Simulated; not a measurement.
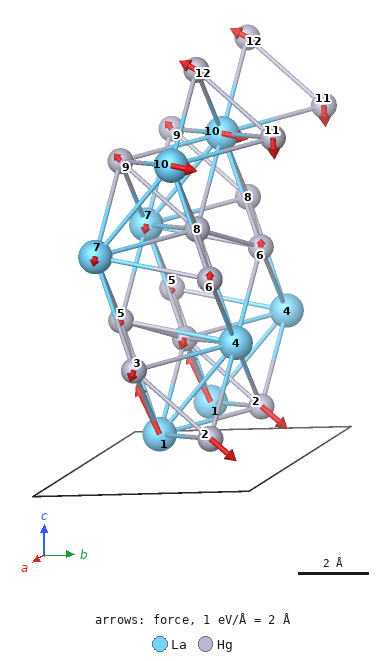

Starting geometry of a slab of composition LaHg$_{2}$ (cut from the P6/mmm phase) with the computed forces as red arrows. The picture is a ball-and-stick view of the 2 × 1 repeat of the cell, outlined in the plane, without the vacuum, seen slightly off an axis.

The slab is the (0 1 1) face of LaHg2.

The calculation used DFT PBE, scalar-relativistic, plane waves, PAW. Settings: plane-wave cutoff 420 eV; k-point mesh 8 × 6 × 1; occupations gaussian; smearing width 0.1 eV; no spin polarisation; dipole correction; atoms relaxed in a fixed cell; force threshold 0.02 eV/Å; at most 60 steps.

Is this structure relaxed? If not, where do the atoms go?

It isn't relaxed: the largest force vector, on La1, is 0.79 eV/Å. The final displacements follow the starting forces only in part (cosine between the two patterns 0.68). The energy falls by 0.286 eV per cell of the calculation in 6 geometry steps. Largest force component: 0.71 eV/Å at the start, 0.0055 eV/Å at the end. The largest move relative to the layer's centre is that of Hg12, 0.51 Å at 78° to the normal (−c side). By element the largest moves are Hg 0.51 Å, La 0.29 Å. The cell stays as it was. Among the contacts that change: Hg11–Hg12 2.943 → 3.332 Å, Hg9–Hg12 3.589 → 3.209 Å, La1–Hg2 3.447 → 3.193 Å, La1–Hg3 3.447 → 3.203 Å. Among the angles between lasting bonds that change: La1–Hg2–La4 129.5° → 121.9°, La1–Hg2–Hg3 64.7° → 57.5°, La1–Hg2–Hg3 64.7° → 57.5°. Cost: 11 min on 4 threads of Arm Neoverse V1 (shared host), peak memory 3.1 GiB.
